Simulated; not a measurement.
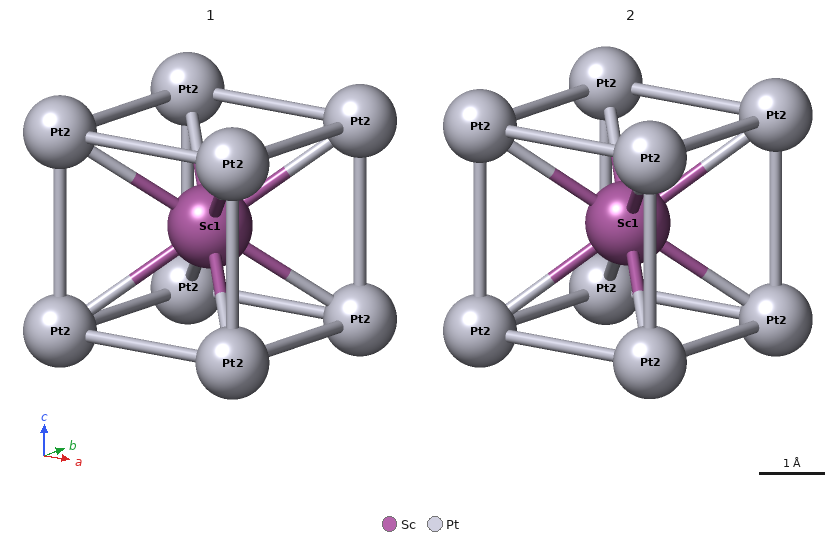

Two geometries of crystalline ScPt (set up in Pm-3m): one is the relaxed structure, the other was perturbed away from it. Style: ball-and-stick. Shown: the cell of the calculation, from a free direction.

The calculation used an electronic-structure code, DFT r2SCAN, scalar-relativistic, plane waves, PAW. Set-up: plane-wave cutoff 500 eV; k-point mesh 12 × 12 × 12; occupations gaussian; smearing width 0.1 eV; no spin polarisation.

Which is the distorted one, and what does the distortion cost?

Answer. Structure 1 is the perturbed one. Uniaxial strain along c, −3.0 %, is applied. The a and b axes and the atoms are relaxed. The energy changes by less than 1 meV per atom. The pressure goes from 0.2 to 0.1 GPa. The principal stresses (compression positive) are 0.4 GPa along c and none across it. The drawn cell changes as follows: a = b 3.284 → 3.333 Å (+1.5 %), c 3.284 → 3.186 Å (−3.0 %); the volume changes by −0.1 %. The atoms keep their places relative to the cell (all moves are under 0.005 Å). Among the bonded contacts that change: Sc–Sc 3.284 → 3.186 to 3.333 Å, Pt–Pt 3.284 → 3.186 to 3.333 Å. The space group (tolerance 0.01 Å) goes from Pm-3m (No. 221) to P4/mmm (No. 123).

Wall time of the runs with 2 atoms in the input, where recorded: r2SCAN single point, 4.1 s; r2SCAN cell relaxation, 44 s. They ran on one thread (processor not recorded). The times give a sense of scale, and aren't a controlled comparison. The program was a development build.
